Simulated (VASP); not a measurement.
Input of the run:

INCAR:
```
SYSTEM = VS2
ALGO = Normal
EDIFF = 1E-7
ENCUT = 900
GGA = PE
ISIF = 2
ISMEAR = -1
ISPIN = 2
LASPH = .True.
LCHARG = .False.
LMAXMIX = 4
LORBIT = 11
LREAL = .False.
LWAVE = .False.
MAGMOM = 2 0 0
NBANDS = 24
NELM = 100
PREC = Accurate
SIGMA = 0.05
```

KPOINTS:
```
k-points
0
Gamma
  7 7 4
  0 0 0
```

POSCAR:
```
VS2
1.0
    3.2696652275      0.0000000000      0.0000000000
   -1.6348326138      2.8316131489      0.0000000000
    0.0000000000      0.0000000000      5.9330717700
V S
1 2
Direct
    0.0000000000      0.0000000000      0.0000000000
    0.3333333333      0.6666666667      0.2393766700
    0.6666666667      0.3333333333      0.7606233300
```

KPOINTS_OPT:
```
path GMKGALHA,LM,KH
20
line-mode
reciprocal
 0.0000000000  0.0000000000  0.0000000000  G
 0.5000000000  0.0000000000  0.0000000000  M

 0.5000000000  0.0000000000  0.0000000000  M
 0.3333333333  0.3333333333  0.0000000000  K

 0.3333333333  0.3333333333  0.0000000000  K
 0.0000000000  0.0000000000  0.0000000000  G

 0.0000000000  0.0000000000  0.0000000000  G
 0.0000000000  0.0000000000  0.5000000000  A

 0.0000000000  0.0000000000  0.5000000000  A
 0.5000000000  0.0000000000  0.5000000000  L

 0.5000000000  0.0000000000  0.5000000000  L
 0.3333333333  0.3333333333  0.5000000000  H

 0.3333333333  0.3333333333  0.5000000000  H
 0.0000000000  0.0000000000  0.5000000000  A

 0.5000000000  0.0000000000  0.5000000000  L
 0.5000000000  0.0000000000  0.0000000000  M

 0.3333333333  0.3333333333  0.0000000000  K
 0.3333333333  0.3333333333  0.5000000000  H
```

System: CdI2-type VS2, space group P-3m1 (No. 164), 3 atoms in the cell.

VASP; PBE, VASP PAW PBE potentials, release 64 (V_sv, S_h), collinear spin, ferromagnetic start, no spin-orbit coupling, 7×7×4 k mesh, 900 eV cutoff, Fermi-Dirac smearing of 0.05 eV.

What will the band structure look like? The path is Γ–M–K–Γ–A–L–H–A|L–M|K–H.

A metal: 1 spin-up and 3 spin-down bands cross the Fermi level along this path. Bands cross the Fermi level on Γ–M, M–K, K–Γ, Γ–A, A–L, L–H and H–A, and not on L–M and K–H. At M the nearest levels lie 0.17 eV below and 0.38 eV above the Fermi level.

The run ends ferromagnetic, with 0.69 μB a cell. The magnetic state is the one that this start led to; another may lie lower. The k mesh is thin for a metal, so its Fermi level is uncertain by some hundredths of an eV. The cell is a database's computed one.

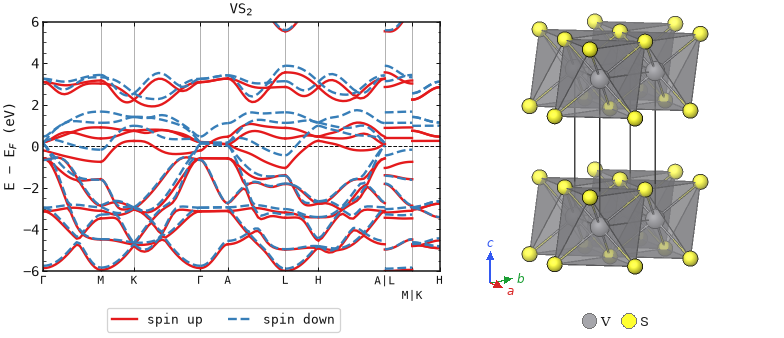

Band structure, beside the structure. Energies are counted from the Fermi level.

The PBE band structure behind this (3 atoms in its input) took 7.8 min (wall time) on one MPI rank of Intel Xeon Platinum 8259CL (Skylake/Cascade Lake). Command: `mpirun -np 1 vasp_std > vasp.out`. The host was shared, so the time is rough.
